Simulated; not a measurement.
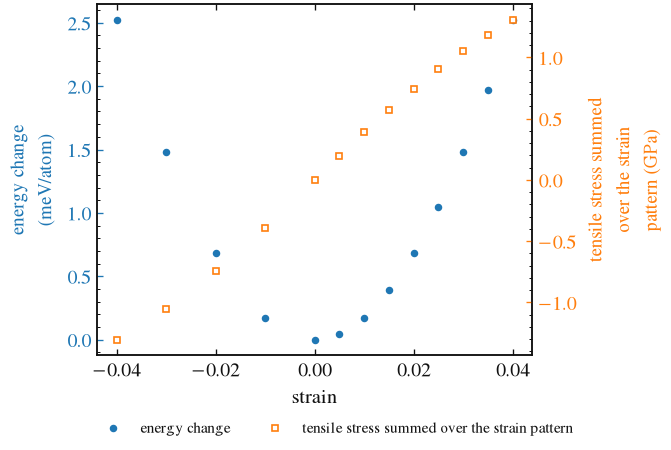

The plot gives the computed energy change and tensile stress summed over the strain pattern against strain for Zn, space group P6_3/mmc (No. 194).

The given structure:
```
CELL_PARAMETERS angstrom
2.66480 0.00000 0.00000
-1.33240 2.30778 0.00000
0.00000 0.00000 4.94670
ATOMIC_POSITIONS crystal
Zn 0.33333 0.66667 0.25000
Zn 0.66667 0.33333 0.75000
```

Computed with an electronic-structure code: homogeneous strain of a crystal along one Voigt pattern with engineering shear, fractional coordinates fixed, by plane-wave density functional theory with PAW datasets, free energies less that of the undisturbed cell; scalar-relativistic. Level: PBEsol, no spin polarisation.

| setting | value |
| --- | --- |
| wave cutoff | 420 eV |
| k mesh | 24×24×10 |
| occupations | Gaussian |
| smearing width | 0.15 eV |
| k shift | (0, 0, 0) (mesh steps) |
| start | as given |
| strain pattern | (0, 0, 0, 1, 0, 0) (xx yy zz yz xz xy with engineering shear) |

The points at strain −0.03, −0.01, 0.02 and 0.04 follow from computed ones by symmetry.

Tabulate the plotted points.

```csv
strain,energy change (meV/atom),tensile stress summed over the strain pattern (GPa)
-0.040,2.52,-1.303
-0.030,1.48,-1.050
-0.020,0.68,-0.744
-0.010,0.17,-0.389
0.000,0.00,0.000
0.005,0.04,0.197
0.010,0.17,0.389
0.015,0.39,0.573
0.020,0.68,0.744
0.025,1.05,0.903
0.030,1.48,1.050
0.035,1.97,1.183
0.040,2.52,1.303
```

Note: reference crystal is not relaxed.

Cost: 9 of the runs behind this (PBEsol single point; inputs of 2 atoms) took 12 to 43 s of wall time each (median 31 s), on one thread of Arm Neoverse V1 or Arm Neoverse V2. Launch command: `dft run input.yaml --threads 1 --pin off --max-ram 2560MiB --backend cpu --events-out ev --progress --plain --runs-dir out`. The hosts were shared with other jobs. The program was a development build.
